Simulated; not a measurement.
System: S.

Input

```
crystal:
  lattice:
    - [1.8323423657, 1.0579033581, 1.4734347136]
    - [-1.8323423657, 1.0579033581, 1.4734347136]
    - [0.0, -2.1158067161, 1.4734347136]
  atoms:
    - { symbol: S, position: [0.5, 0.5, 0.5] }
basis:
  ecutwfc: 420
kpoints:
  mp_grid: { grid: [18, 18, 18] }
hamiltonian:
  xc: pbe
scf:
  occupations: { method: gaussian, width: 0.1 }
output:
  forces: true
  stress: true
  eigenvalues: true
  write_density: true
  write_potential: true
  elf: true
  volumetric_format: npy
relax:
  adjacent_minimum: "off"
  f_tol: 0.01
  max_steps: 60
  cell: { stress_tol: 0.1 }
```

Command:

```sh
dft run input.yaml --threads 1 --pin off --max-ram 2560MiB --backend cpu --events-out ev --progress --plain --runs-dir out
```

Below, planes, directions and counts refer to the conventional cell (a = 2.58 Å, b = 2.58 Å, c = 2.58 Å, α = 89.99°, β = 89.99°, γ = 90.01°).

The fields are those of the relaxed geometry.

Space group Pm-3m; a cell that goes back to a database of computed crystals (as listed there, or changed since), not necessarily the ambient phase.

All numbers below come from an electronic-structure code, DFT PBE, scalar-relativistic, plane waves, PAW.

### What can the converged valence pseudo-density and electron localisation function tell about the bonding?

S–S (2.58 Å): ρ is about 0.39 e/Å³ halfway; the ELF peaks at about 0.85 in the valence shell of S, 0.8 Å from its nucleus, and drops to about 0.50 between the two atoms.

### Does the calculation give a band gap?

It is gapless in this calculation (a metal or semimetal).

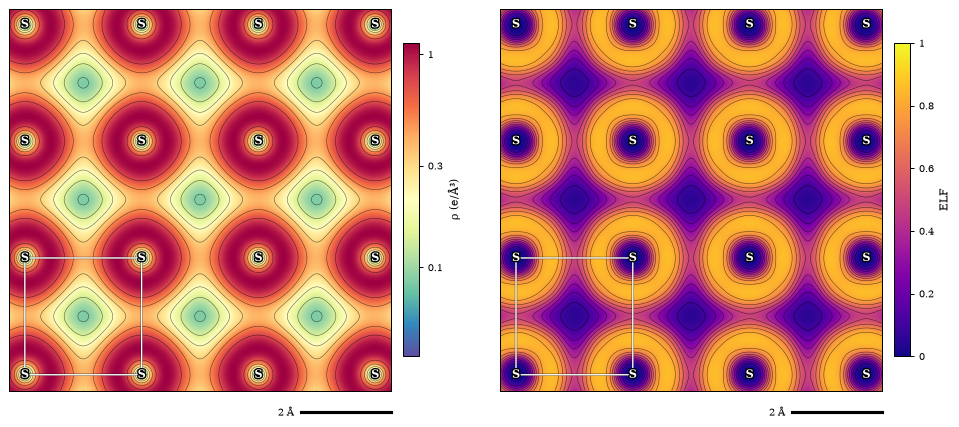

Computed valence pseudo-density and electron localisation function on the (001) plane of the conventional cell, in this order. 

The density is the valence pseudo-density of a PAW calculation; it isn't the true density close to the nuclei.

Run time: the PBE cell relaxation behind this took 32 s of wall time on one thread of AMD EPYC 7R43 (Zen 3), with a peak memory of 0.43 GiB. The host was shared, so the time is rough. The program was a development build.
